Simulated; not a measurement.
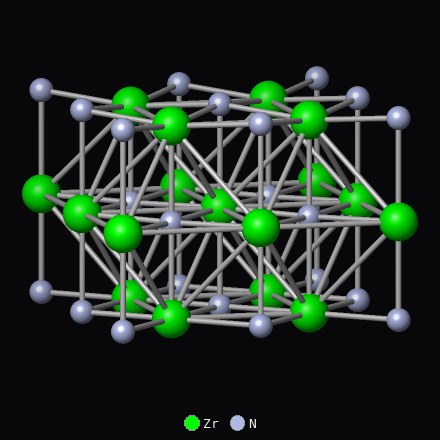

The system is O on a ZrN(100) slab cut from the Fm-3m phase, its upper half relaxed before the scan (24 atoms of substrate and one adsorbate in a 2 × 2 cell); the picture shows it without the atoms that are moved over the map. O is moved along a line over the surface and along the normal, above a rigid substrate. First axis: position of O25 along the diagonal of the surface cell, from above N21. Second axis: height of O25 above the plane of N21. The scan uses an 8 × 8 grid; 34 points were computed and 20 follow by symmetry. At 10 points there is no value (left out of the scan, as a rule where atoms come close). Points are written as (first, second). Energies: eV, counted from the lowest grid point. Energies and slopes of some neighbouring points disagree (a jump in structure or state, or too coarse a mesh). Computed with DFT PBE, scalar-relativistic, plane waves, PAW. Settings: cutoff 420 eV, k-mesh 4×4×1, gaussian smearing 0.1 eV, spin-polarised.

Range: position of O25 along the diagonal of the surface cell from 0.00 to 4.02 Å; height of O25 above the plane of N21 from 0.93 to 3.97 Å.

### What will the energy surface look like?

The lowest grid point is at (2.30 Å, 1.65 Å) [nearest 1 Zr at 1.86 Å]. The highest grid point, (0.00 Å, 0.93 Å) [nearest 1 N at 0.93 Å], lies 10.80 eV above the lowest.

```
second ↓, first →   0.00  0.57  1.15  1.72  2.30  2.87  3.45  4.02
             3.97   3.44  3.39  3.37  3.34  3.37  3.34  3.37  3.39
             3.27   3.24  3.11  3.02  2.94  2.97  2.94  3.02  3.11
             2.77   2.81  2.73  2.55  2.38  2.40  2.38  2.55  2.73
             2.37   2.39  2.27  1.97  1.69  1.67  1.69  1.97  2.27
             2.01   1.99  1.78  1.30  0.92  0.77  0.92  1.30  1.78
             1.65   1.25  1.11  0.74  0.21  0.00  0.21  0.74  1.11
             1.29   1.22  0.56     –     –     –     –     –  0.56
             0.93  10.80  3.68     –     –     –     –     –  3.68
```

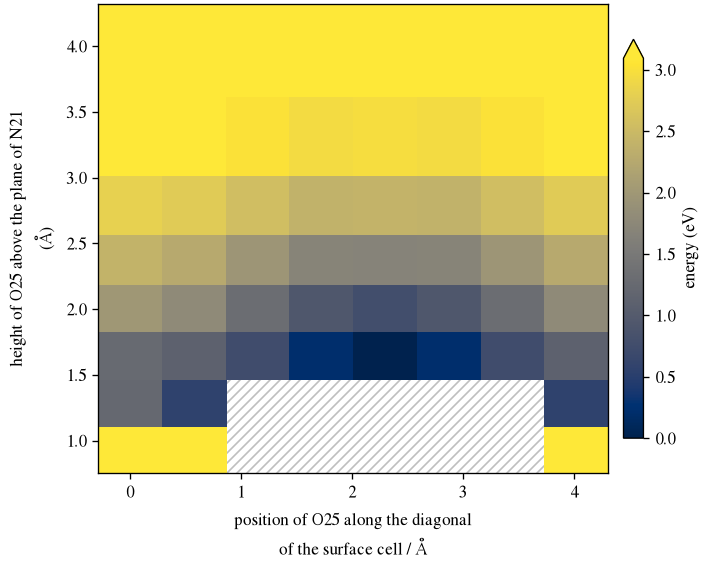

Drawn: one coloured cell a grid point, one colour for all values above the top of the scale, hatched blanks where no value was computed.

Time for the 34 points that were run: 54 min on 8 threads of Arm Neoverse N1, on a shared host.

PAW datasets: the set soft_1.
